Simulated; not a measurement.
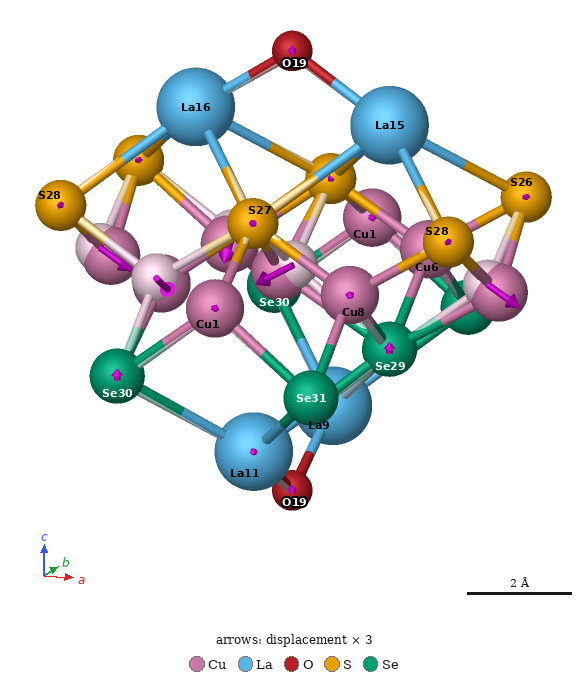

This is a relaxation of a defect cell of composition La8Cu8Se3S4O8. The starting structure is drawn faded, the final one solid; purple arrows show the displacements, magnified 3 times.

A ball-and-stick model of the atoms within 5.0 Å of the atom that moves most (axes of the cell of the calculation (origin shifted)), seen slightly off an axis.

All numbers below come from DFT PBE, scalar-relativistic, plane waves, PAW. Settings: plane-wave cutoff 420 eV; k-point mesh 2 × 2 × 2; occupations gaussian; smearing width 0.02 eV; mesh shifted by (0.5, 0.5, 0.5); collinear spin; atoms relaxed in a fixed cell; force threshold 0.03 eV/Å; at most 40 steps.

Question: Which element moves most?

Answer: Copper: up to 0.31 Å, against 0.08 Å for selenium.

Question: What did the optimiser do to the structure, and how much energy did it gain?

Answer: Over 4 accepted moves (6 points after the start) the energy falls by 0.443 eV per cell of the calculation. Largest force component: 0.52 eV/Å at the start, 0.01 eV/Å at the end. The line search rejected the trial step at point 1 of the run, counted from 0. 1 step only repeated the SCF at the same geometry. The largest move is that of a Cu atom, 0.31 Å along [−2 0 −1]. By element the largest moves are Cu 0.31 Å, Se 0.08 Å, O 0.05 Å, S 0.04 Å, La 0.03 Å. The cell doesn't change. Near-neighbour distances that change, for instance: Cu–Cu 2.872 → 2.488 Å, Cu–Cu 2.831 → 2.488 Å, Cu–Cu 2.795 → 2.488 Å, Cu–Se 2.545 → 2.636 Å. Among the angles between lasting bonds that change: S–Cu–Se 109.7° → 101.9°, S–Cu–Se 108.9° → 102.0°, S–Cu–S 114.6° → 108.4°. The program noted that the starting moments weren't kept.

Limits of the set-up: the periodic images lie only 8.1 Å apart, so the values are limited by the cell's size.

Run time: the PBE relaxation behind this (31 atoms in its input) needed 5.7 min (wall time) on 8 threads of Arm Neoverse V1, with a peak memory of 4.5 GiB. The command was `dft run input.yaml --threads 8 --pin off --max-ram 14336MiB --backend cpu --events-out ev --progress --plain --runs-dir out`. The host was shared with other jobs. The program was a development build.
